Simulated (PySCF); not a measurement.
Density-of-states run, with input and output: Nb

- system: Nb (Im-3m, 1 atom in the cell)
- method: Kohn-Sham DFT of a periodic cell in Gaussian orbitals, PBE, DZVP-MOLOPT-HYB/GTH-HYB (UZH), no spin polarisation (PySCF 2.14.0)

The structure derives from an entry of the Crystallography Open Database. It belongs to a series of runs on one base structure; here: potentials = DZVP-MOLOPT-HYB/GTH-HYB (UZH).

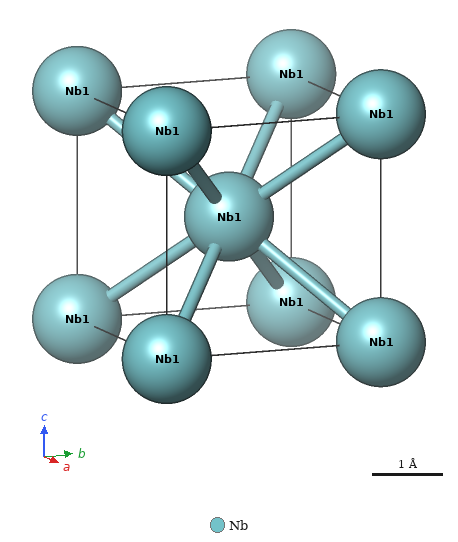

The input geometry (ball-and-stick view of the cell 2 times as large as that of the calculation, set on its symmetry axes, seen slightly off an axis; atoms are numbered from 1 in the order of the input). An atom can appear more than once, as a periodic image.

**Summary**

| quantity | value |
| --- | --- |
| outcome | converged |
| space group (tolerance 0.01 Å) | Im-3m (229) |
| electrons treated | 13 |
| free energy | −1542.0487 eV |
| total energy | −1542.0346 eV |
| Fermi energy | 17.653 eV |
| gap on the k-point mesh | none (metallic) |
| hardware | 4 threads of Intel Xeon @ 2.50GHz (Skylake/Cascade Lake), 32 GiB of memory available, shared host |
| wall time | 15 s (CPU time 55 s) |
| peak memory | 0.39 GiB |

Points of doubt noted for this run: coarse mesh. The k-point mesh may be coarse for a cell of this size, so the results may not be converged.

**The input**
```python
import json
import numpy as np
from pyscf.pbc import gto, scf, dft, df

cell = gto.Cell()
cell.basis = 'DZVP-MOLOPT-HYB-GTH-q13'
cell.pseudo = 'GTH-HYB-q13'
cell.fromfile('Nb.xyz')
cell.ke_cutoff = 58  # hartree
cell.exp_to_discard = 0.02
cell.precision = 1e-08
cell.space_group_symmetry = True
cell.symmorphic = False
cell.max_memory = 5880  # MB
cell.verbose = 4
cell.build()

res = {}
kpts = cell.make_kpts([4, 4, 4], space_group_symmetry=True, time_reversal_symmetry=True)
cell.space_group_symmetry = False  # the mesh holds the operations; no search on the supercells of the integral code
mf = dft.KRKS(cell, kpts, xc='pbe')
mf = mf.multigrid_numint()
mf = mf.smearing(sigma=0.00183747, method='fermi')  # hartree
mf.conv_tol = 1e-07
mf.max_cycle = 60

mf.kernel()
res.update(converged=bool(mf.converged), e_tot=mf.e_tot, nelec=cell.nelectron, nao=cell.nao, mesh=list(map(int, cell.mesh)), a=cell.lattice_vectors().tolist(), coords=cell.atom_coords().tolist(),
           mo_energy=[np.real(x).tolist() for x in mf.mo_energy], mo_occ=[np.real(x).tolist() for x in mf.mo_occ])
res.update(e_free=mf.e_free, e_zero=mf.e_zero)
res.update(kpts=kpts.kpts_scaled_ibz.tolist(), weights=kpts.weights_ibz.tolist())
res['parts'] = {k: float(np.real(v)) for k, v in mf.scf_summary.items() if np.isscalar(v)}
json.dump(res, open('results.json', 'w'))
if not mf.converged:
    raise SystemExit('SCF not converged')

print('levels (eV)')
for i, kp in enumerate(res['kpts'][:40]):
    print('k %7.4f %7.4f %7.4f  ' % tuple(kp), ' '.join('%.3f' % (x * 27.211386) for x in res['mo_energy'][i][:12]))

mf = mf.to_khf()  # unfold to the whole mesh
kpts = mf.kpts
# Mulliken populations
dm, s = np.asarray(mf.make_rdm1()), np.asarray(mf.get_ovlp())
sites = cell.aoslice_by_atom()[:, 2:]
tot = np.einsum('kij,kji->i', dm, s).real / len(kpts)
res['mulliken'] = [cell.atom_charge(i) - tot[a0:a1].sum() for i, (a0, a1) in enumerate(sites)]
print('Mulliken charges', np.round(res['mulliken'], 5))

# density of states, Gaussians of 0.15 eV
e = np.asarray(mf.mo_energy).real.reshape(1, -1) * 27.211386
ef = mf.get_fermi()
ef = np.max(ef) * 27.211386
x = np.arange(-15, 10.01, 0.1) + round(ef, 1)
dos = np.exp(-((x[:, None, None] - e) / 0.15) ** 2 / 2).sum(-1).T / (0.15 * np.sqrt(2 * np.pi) * len(kpts)) * 2
res.update(dos_e=x.tolist(), dos=dos.tolist())
for a, b in zip(x[::5], dos.T[::5]):
    print('%8.2f' % a, ' '.join('%9.4f' % y for y in b))
res['done'] = True
json.dump(res, open('results.json', 'w'))
```

**File Nb.xyz**
```
1
Lattice="-1.6639500000 1.6639500000 1.6639500000 1.6639500000 -1.6639500000 1.6639500000 1.6639500000 1.6639500000 -1.6639500000" Properties=species:S:1:pos:R:3 pbc="T T T"
Nb     0.0000000000      0.0000000000      0.0000000000
```

Command:
```bash
OMP_NUM_THREADS=4 python -u run.py > log
```

**The program's output**
```
UserWarning: Electron number 13 and spin 0 are not consistent in cell

  warnings.warn('Electron number %d and spin %d are not consistent '
Discarded 0 diffused primitive functions, 0 contracted functions
time reversal: False
k-points in IBZ                         weights
  0:  0.000000,  0.000000,  0.000000    1/64
  1:  0.500000,  0.500000,  0.000000    6/64
  2:  0.500000,  0.500000,  0.500000    1/64
  3:  0.750000,  0.250000,  0.000000    12/64
  4:  0.750000,  0.500000,  0.500000    12/64
  5:  0.750000,  0.750000,  0.250000    6/64
  6:  0.750000,  0.750000,  0.500000    24/64
  7:  0.750000,  0.750000,  0.750000    2/64

******** <class 'pyscf.pbc.scf.smearing.SmearingKsymAdaptedKRKS'> ********
method = SmearingKsymAdaptedKRKS
initial guess = minao
damping factor = 0
level_shift factor = 0
DIIS = <class 'pyscf.scf.diis.CDIIS'>
diis_start_cycle = 1
diis_space = 8
diis_damp = 0
SCF conv_tol = 1e-07
SCF conv_tol_grad = None
SCF max_cycles = 60
direct_scf = True
direct_scf_tol = 1e-13

******** PBC SCF flags ********
N kpts (BZ) = 64
N kpts (IBZ) = 8
Exchange divergence treatment (exxdiv) = ewald
    madelung (= occupied orbital energy shift) = 0.14467076885556338
    Total energy shift due to Ewald probe charge = -1/2 * Nelec*madelung = -0.940359997561
DF object = <pyscf.pbc.df.fft.FFTDF object>
XC functionals = pbe
small_rho_cutoff = 0
Uniform grid, mesh = [21 21 21]
Set gradient conv threshold to 0.000316228
nelec by numeric integration = 12.999999999999824
init E= -56.9217671789894
    sigma = 0.00183747  Optimized mu = 0.620661678542  entropy = 0.451474865002
nelec by numeric integration = 12.999999999999964
    Total E(T) = -56.6357773318045  Free energy = -56.6366069033247  E0 = -56.6361921175646
cycle= 1 E= -56.6357773318045  delta_E= 0.286  |g|= 0.688  |ddm|= 14.1
    sigma = 0.00183747  Optimized mu = 0.671030850992  entropy = 0.264503177261
nelec by numeric integration = 12.999999999999968
    Total E(T) = -56.6532343354314  Free energy = -56.6537203520845  E0 = -56.653477343758
cycle= 2 E= -56.6532343354314  delta_E= -0.0175  |g|= 0.491  |ddm|= 6.12
    sigma = 0.00183747  Optimized mu = 0.649051364543  entropy = 0.283226486716
nelec by numeric integration = 12.99999999999997
    Total E(T) = -56.6687244200751  Free energy = -56.6692448402477  E0 = -56.6689846301614
cycle= 3 E= -56.6687244200751  delta_E= -0.0155  |g|= 0.0016  |ddm|= 2.34
    sigma = 0.00183747  Optimized mu = 0.648763885346  entropy = 0.282945193457
nelec by numeric integration = 12.999999999999968
    Total E(T) = -56.6687250814331  Free energy = -56.6692449847377  E0 = -56.6689850330854
cycle= 4 E= -56.6687250814331  delta_E= -6.61e-07  |g|= 0.000416  |ddm|= 0.0111
    sigma = 0.00183747  Optimized mu = 0.648737018784  entropy = 0.282982697945
nelec by numeric integration = 12.999999999999964
    Total E(T) = -56.6687250251377  Free energy = -56.6692449973557  E0 = -56.6689850112467
cycle= 5 E= -56.6687250251377  delta_E= 5.63e-08  |g|= 5.37e-06  |ddm|= 0.00196
    sigma = 0.00183747  Optimized mu = 0.648737641285  entropy = 0.282982222277
```

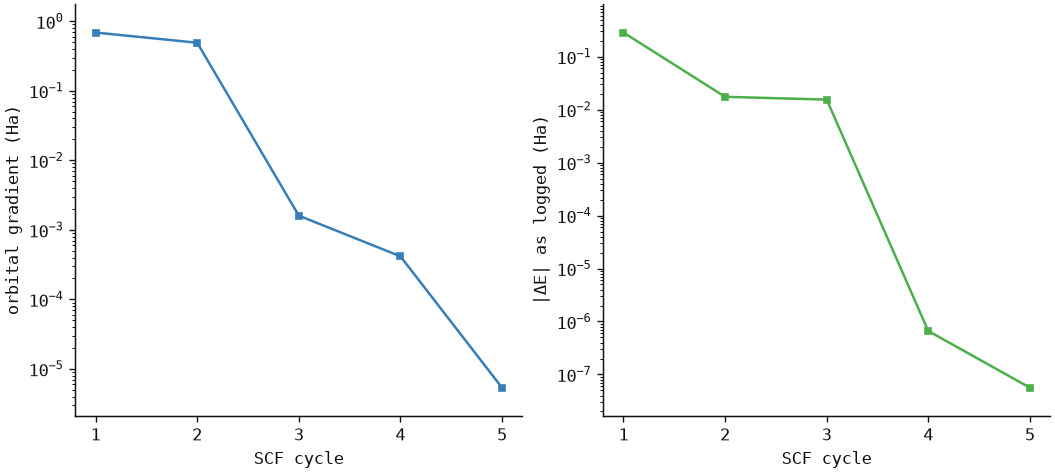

Convergence of the self-consistent field: orbital gradient and size of the energy change against the SCF cycle. The residual falls at every step.

```
nelec by numeric integration = 12.999999999999966
    Total E(T) = -56.6687250260124  Free energy = -56.6692449973564  E0 = -56.6689850116844
Extra cycle  E= -56.6687250260124  delta_E= -8.75e-10  |g|= 3.58e-06  |ddm|= 4.53e-05
converged SCF energy = -56.6687250260124
levels (eV)
k  0.0000  0.0000  0.0000   -36.861 -12.148 -12.148 -12.148 11.916 18.054 18.054 18.054 20.930 20.930 34.751 34.751
k  0.5000  0.5000  0.0000   -36.625 -13.458 -12.564 -12.160 14.062 16.071 20.122 20.946 21.617 23.953 29.630 31.355
k  0.5000  0.5000  0.5000   -36.460 -13.049 -13.049 -13.049 14.068 14.068 23.206 23.206 23.206 27.232 27.232 27.232
k  0.7500  0.2500  0.0000   -36.744 -12.827 -12.360 -12.154 13.819 16.941 17.634 20.331 20.418 21.088 33.885 34.375
k  0.7500  0.5000  0.5000   -36.543 -13.258 -12.812 -12.616 15.023 15.981 18.518 19.437 23.566 25.862 29.026 31.946
k  0.7500  0.7500  0.2500   -36.645 -12.852 -12.590 -12.590 15.293 16.664 18.657 18.657 20.164 22.360 35.245 36.076
k  0.7500  0.7500  0.5000   -36.625 -13.221 -12.703 -12.287 15.325 16.362 17.402 20.580 21.706 25.027 30.403 31.973
k  0.7500  0.7500  0.7500   -36.607 -12.814 -12.814 -12.814 16.656 16.656 16.656 21.738 21.738 27.661 29.984 29.984
Mulliken charges [-0.]
    2.60    0.0000
    3.10    0.0000
    3.60    0.0000
    4.10    0.0000
    4.60    0.0000
    5.10    0.0000
    5.60    0.0000
    6.10    0.0000
    6.60    0.0000
    7.10    0.0000
    7.60    0.0000
    8.10    0.0000
    8.60    0.0000
    9.10    0.0000
    9.60    0.0000
   10.10    0.0000
   10.60    0.0000
   11.10    0.0000
   11.60    0.0090
   12.10    0.0393
   12.60    0.0000
   13.10    0.0000
   13.60    0.3481
   14.10    0.8187
   14.60    0.0200
   15.10    1.7417
   15.60    0.4750
   16.10    1.6492
   16.60    1.5647
   17.10    0.8471
   17.60    1.8127
   18.10    0.2675
   18.60    1.7867
   19.10    0.0936
   19.60    0.5528
   20.10    1.3695
   20.60    2.7203
   21.10    1.3832
   21.60    2.2736
   22.10    0.1947
   22.60    0.1387
   23.10    0.2023
   23.60    1.0109
   24.10    0.3112
   24.60    0.0347
   25.10    1.7724
   25.60    0.2190
   26.10    0.2824
   26.60    0.0000
   27.10    0.1696
   27.60    0.1654
```

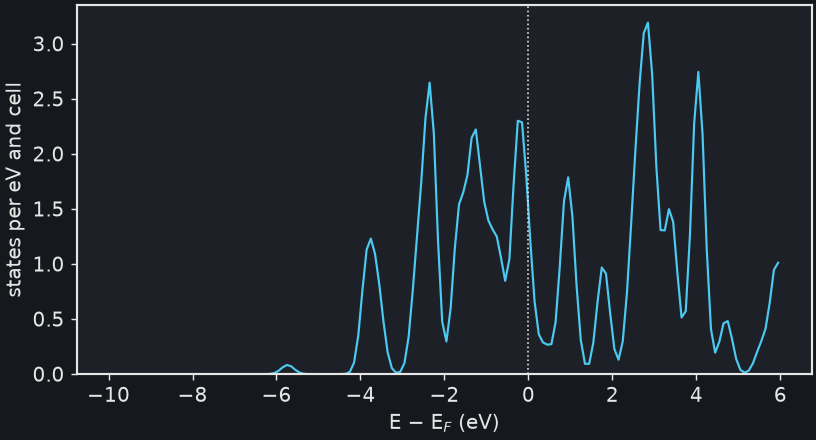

Density of states from the levels on the mesh of the run, whose fine structure reflects that mesh, with energies from the Fermi level of the run. At the top of the window the curve may fall because the computed bands end.
